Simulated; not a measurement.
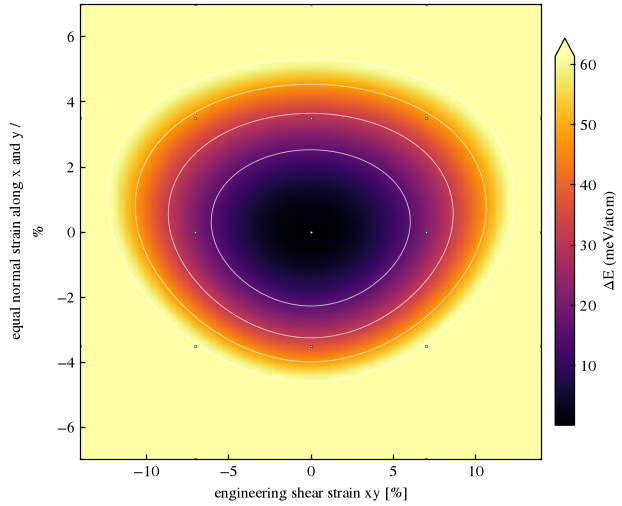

GaAs (P6_3mc, No. 186; 4 atoms in the cell). 
- The energy is mapped over two homogeneous strains (x along [1 0 0], y along [1 2 0], z along [0 0 1] of the conventional cell).
- The first coordinate is: engineering shear strain xy; the second: equal normal strain along x and y.
- Nothing is relaxed (fractional coordinates fixed).
- The scan uses a 5 × 5 grid; 15 points were computed and 10 follow by symmetry.
- Points are written as (first, second).
- Energies: meV/atom, counted from the lowest grid point.
- The band gap closes in part of the range.
- Level of theory: DFT PBEsol, scalar-relativistic, plane waves, PAW. Settings: cutoff 420 eV, k-mesh 12×12×6 in the order of the run's cell vectors, gaussian smearing 0.05 eV, no spin polarisation.

In the figure: a smooth colour map with a few white contour lines, dots at the grid points, one colour for all values above the top of the scale. Between grid points the surface is interpolated.

Where is the minimum, and how stiff is the crystal against these two strains (in GPa)?

Answer. The interpolated minimum is at 0.0 % and 0.0 %. Divided by the cell volume of 90.6 Å³, the second derivatives of the energy there are about 62 GPa along the first strain and 380 GPa along the second, with a cross term of about 0 GPa (clamped ions). Round the minimum the two coordinates are nearly uncoupled.

PAW datasets: the set soft_1.

The run behind this (4 atoms in its input) took 33 min on one thread of Arm Neoverse N1. Command: `dft run input.yaml --threads 1 --pin off --max-ram 2048MiB --backend cpu --events-out ev --progress --plain --runs-dir out`. The host was shared, so the time is rough. The program was a development build.
